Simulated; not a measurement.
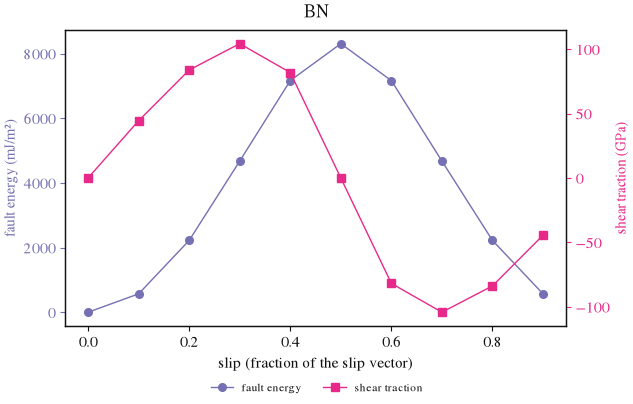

Figure. Fault energy and shear traction against slip for BN, space group P6_3mc (No. 186).

The points at slip 0.6, 0.7, 0.8 and 0.9 follow from computed ones by symmetry.

The highest fault energy among the points, a lower bound to the barrier to rigid slip along this vector, is 8310 mJ/m² at slip 0.5; no local minimum, hence no metastable fault, shows among the points. The shear traction goes from 0 GPa at slip 0.0 to −44 GPa at 0.9, not monotonically, with a high of 104 GPa at 0.3 and a low of −104 GPa at 0.7. The spacing at cut is 1.58 Å.

Calculation: rigid slide of a crystal across a plane by tilting cell vector c, one fault a cell, unrelaxed, by plane-wave density functional theory with PAW datasets, free energies less that of the undisturbed cell; scalar-relativistic. Level: r2SCAN, no spin polarisation.

wave cutoff 500 eV; k mesh 10×10×2; occupations Gaussian; smearing width 0.05 eV; k shift (0, 0, 0) (mesh steps); start relaxed; height of the cut 0 (fraction of cell vector c); slip vector (1, 0) (multiples of cell vectors a and b).

Starting cell:
```xyz
12
Lattice="-2.5440 0.0000 0.0000 -1.2720 -2.2031 0.0000 0.0000 0.0000 12.6232" Properties=species:S:1:pos:R:3 pbc="T T T"
B    -2.5440   -1.4688    2.8922
B    -2.5440   -1.4688    7.0999
B    -2.5440   -1.4688   11.3077
B    -1.2720   -0.7344    0.7883
B    -1.2720   -0.7344    4.9961
B    -1.2720   -0.7344    9.2038
N    -2.5440   -1.4688    1.3160
N    -2.5440   -1.4688    5.5237
N    -2.5440   -1.4688    9.7315
N    -1.2720   -0.7344   11.8353
N    -1.2720   -0.7344    3.4198
N    -1.2720   -0.7344    7.6276
```

Timing: 6 of the runs behind this (r2SCAN single point; inputs of 12 atoms) took 3.8 to 12 s of wall time each (median 12 s), on 2 threads of Intel Xeon 6975P-C (Granite Rapids). Launch command: `dft run input.yaml --threads 2 --pin off --max-ram 5120MiB --backend cpu --events-out ev --progress --plain --runs-dir out`. The hosts were shared, so the times are rough. The program was a development build.
